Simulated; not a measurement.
**TiO (slab): density, localisation and related maps**

```
CELL_PARAMETERS angstrom
4.16588 0.00000 0.00000
-2.08294 4.66346 0.00000
0.00000 0.00000 25.30906
ATOMIC_POSITIONS crystal
Ti 0.40598 0.81203 0.30349
O 0.91922 0.83845 0.29660
Ti 0.09135 0.18274 0.34223
O 0.29378 0.58756 0.37237
Ti 0.77874 0.55748 0.36581
Ti 0.49438 0.98877 0.40936
O 0.98028 0.96056 0.40944
O 0.69052 0.38102 0.44397
O 0.39046 0.78091 0.48445
Ti 0.87942 0.75884 0.48332
Ti 0.60132 0.20263 0.51577
O 0.07877 0.15754 0.51959
Ti 0.27591 0.55181 0.55632
O 0.48004 0.96005 0.58770
Ti 0.97235 0.94469 0.59473
Ti 0.67324 0.34646 0.63199
O 0.18080 0.36160 0.62959
O 0.86423 0.72844 0.66373
O 0.57005 0.14011 0.70141
Ti 0.04675 0.09347 0.69137
```

Computed without spin polarisation.

Computed with DFT PBE, scalar-relativistic, plane waves, PAW.

Core electrons are frozen (PAW), and the valence fields are smoothed inside the atomic spheres.

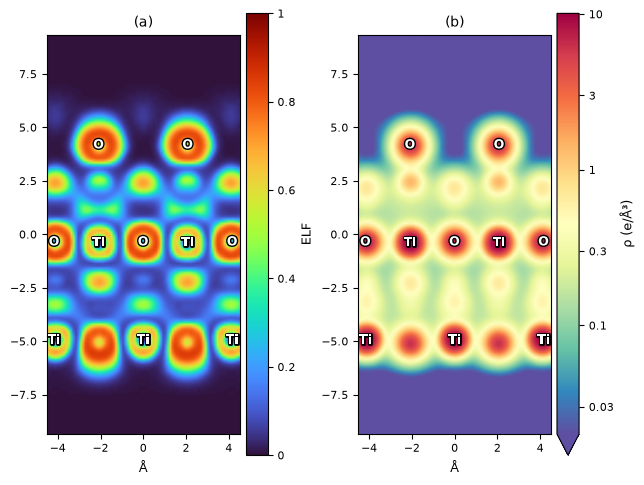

Figure 1. (a) ELF; (b) valence electron density on the (010) plane of the calculation cell, a cut from vacuum to vacuum.

Question: Read the bonding off the picture.

Answer: The plane passes through Ti and O nuclei.
Atoms just off the plane (O, 0.3 Å away and Ti, 0.8 Å away) can leave unmarked features too.
Ti–O (2.09 Å): the density is about 0.47 e/Å³ at the midpoint; the ELF peaks at about 0.85 in the valence shell of O, 0.6 Å from its nucleus, and is about 0.10 at the midpoint (no shared electron pair shows on this line).
The density dies away to nearly zero in the vacuum.
The features right at Ti lie inside the PAW spheres, where the map follows smoothed inner orbitals and isn't to be read closely.

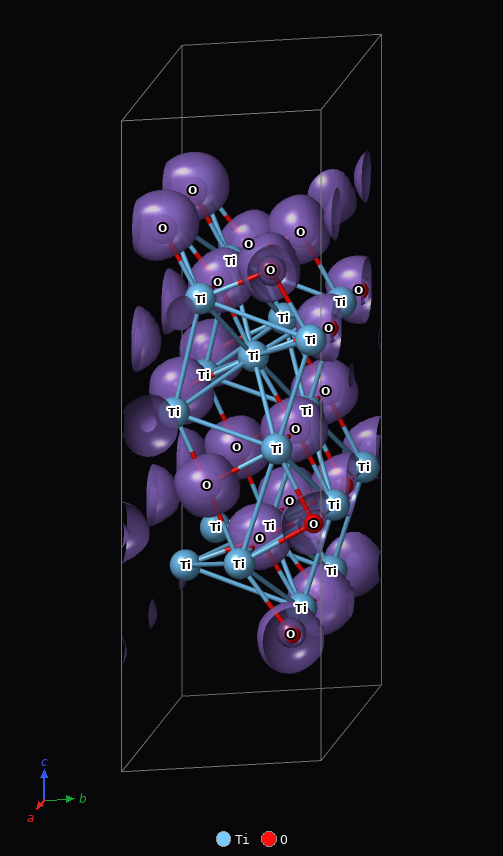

Figure 2. Isosurface of the electron localisation function at 0.7 (purple), seen slightly off an axis. Only the valence region is drawn (cores and ρ < 0.01 e/Å³ removed). Sticks mark near contacts.

Question: What do the ELF domains correspond to?

Answer: The surface consists of ten regions wrapped around O (the valence shell of each), counted in one cell of 20 atoms. Counts are for one cell; the picture repeats the cell along the surface. Profiles from the grid: Ti–O (1.84 Å): the ELF peaks at about 0.80 in the valence shell of O, 0.6 Å from its nucleus, and is about 0.25 at the midpoint: no shared electron pair shows on this line. Ti–Ti (2.54 Å): the ELF is about 0.30 at the midpoint; no shared electron pair shows on this line.

Question: Metal or insulator at this level of theory?

Answer: It has no gap at the Fermi level in this calculation.

The PBE relaxation behind this (20 atoms in its input) took 8.4 min of wall time on 2 threads of AMD EPYC 9R45 (Zen 5), with a peak memory of 1.9 GiB. Launch command: `dft run input.yaml --threads 2 --pin off --max-ram 5120MiB --backend cpu --events-out ev --progress --plain --runs-dir out`. The host was shared, so the time is rough. The program was a development build.
